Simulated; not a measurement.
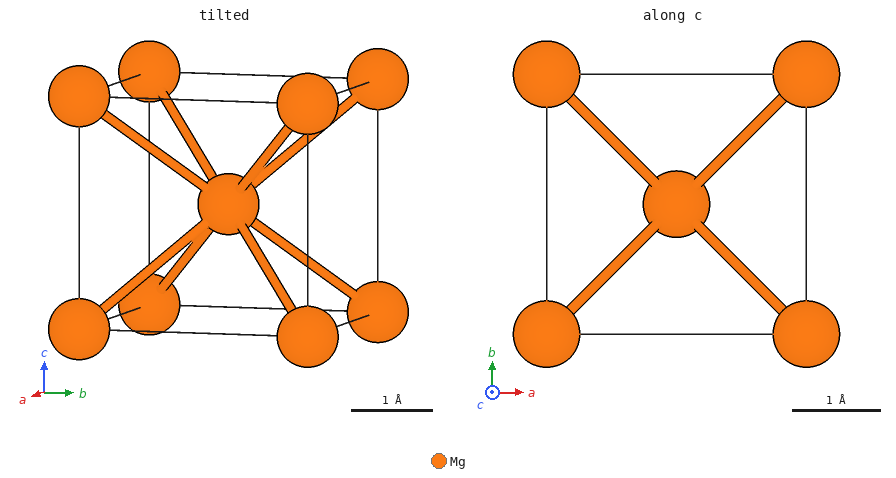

Drawn in the ball-and-stick manner and seen slightly off an axis and along the c axis. The drawn cell (a repeat of the simulation cell) is drawn as a box. Cell: a = 2.953 Å, b = 2.953 Å, c = 2.894 Å, α = 90.00°, β = 90.00°, γ = 90.00°.

Notes on the structure:

- The element is magnesium.
- Strictly the space group is I4/mmm (No. 139, within 0.01 Å). It is a distorted form of a body-centred cubic structure, space group Im-3m (No. 229) within 0.25 Å: body-centred cubic (W type).
- The cell holds two atoms.

It goes back to a structure as deposited in the Crystallography Open Database. The cell was then strained or its atoms displaced on purpose. The program was used for an electronic-structure calculation on it.

At this level of theory the cell isn't at rest (compressed, at 67 GPa), so its distances can differ from those at equilibrium, the more so the softer the solid.

Timing: the run behind this took 2.3 s of wall time on one thread of Arm Neoverse V2, with a peak memory of 0.3 GiB. The host was shared, so the time is rough. The program was a development build.
